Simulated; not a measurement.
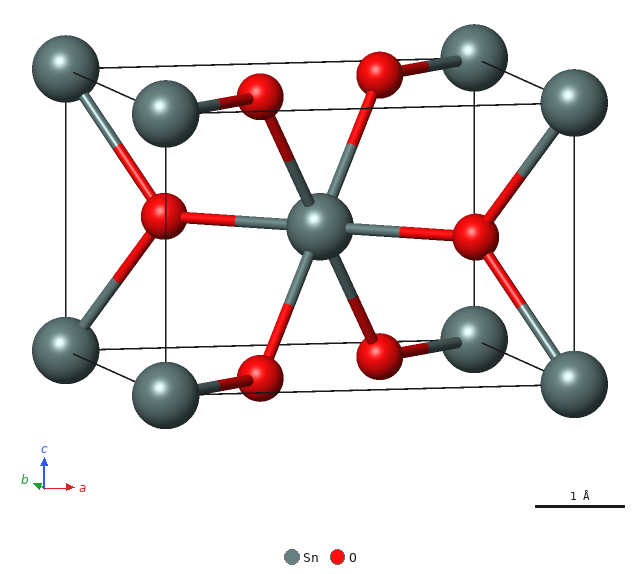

Lattice vibrations of crystalline SnO2, space group P4₂/mnm (No. 136), at the zone centre. A ball-and-stick model of the cell of the calculation, seen slightly off an axis.

These are results of an electronic-structure code, DFT PBEsol, scalar-relativistic, plane waves, PAW, not measurements. (plane-wave cutoff 420 eV; k-point mesh 6 × 6 × 8; occupations fixed; no spin polarisation)

Frequencies are those without the non-analytic (LO–TO) term.

> Which optical modes does it have, at what frequencies, and is it stable there?

The calculation's cell holds 6 atoms, so there are 15 optical modes, in 11 levels. The optical modes span B₁g + 2B₁u + 3E_u + A₂g + A₂u + E_g + A₁g + B₂g. No level is unstable.

```json
{"level": "1", "symmetry": "B₁g", "frequency (cm⁻¹)": "104", "activity": "Raman-active"}
{"level": "2", "symmetry": "B₁u", "frequency (cm⁻¹)": "143", "activity": "silent"}
{"level": "3", "symmetry": "E_u", "frequency (cm⁻¹)": "220", "activity": "infrared-active"}
{"level": "4", "symmetry": "E_u", "frequency (cm⁻¹)": "271", "activity": "infrared-active"}
{"level": "5", "symmetry": "A₂g", "frequency (cm⁻¹)": "342", "activity": "silent"}
{"level": "6", "symmetry": "A₂u", "frequency (cm⁻¹)": "448", "activity": "infrared-active"}
{"level": "7", "symmetry": "E_g", "frequency (cm⁻¹)": "454", "activity": "Raman-active"}
{"level": "8", "symmetry": "B₁u", "frequency (cm⁻¹)": "545", "activity": "silent"}
{"level": "9", "symmetry": "E_u", "frequency (cm⁻¹)": "576", "activity": "infrared-active"}
{"level": "10", "symmetry": "A₁g", "frequency (cm⁻¹)": "608", "activity": "Raman-active"}
{"level": "11", "symmetry": "B₂g", "frequency (cm⁻¹)": "733", "activity": "Raman-active"}
```

The displacement patterns (one member of each degenerate set), 6 of the levels:

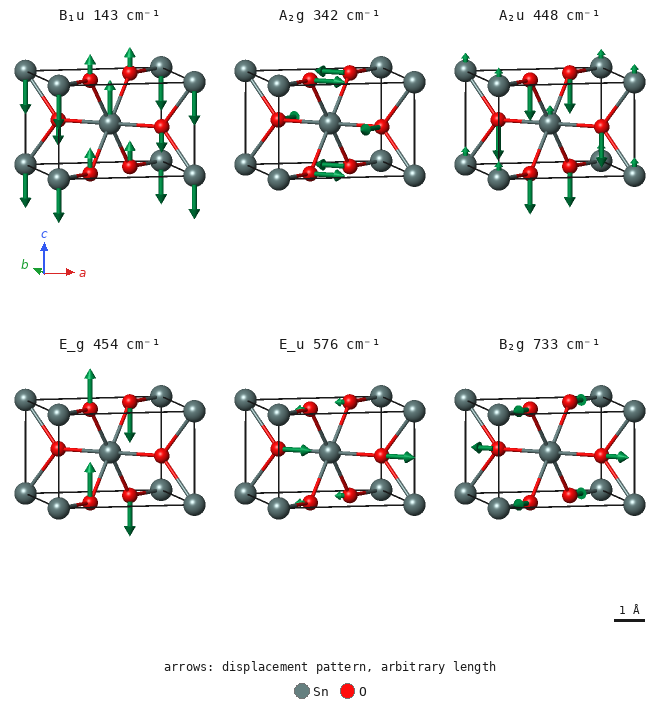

Cost: the PBEsol phonon run behind this needed 12 min of wall time on 2 threads of Arm Neoverse V1, with a peak memory of 1.8 GiB. The command was `dft run input.yaml --threads 2 --pin off --max-ram 7168MiB --backend cpu --events-out ev --progress --plain --runs-dir out`. The host was shared, and the program was a development build.
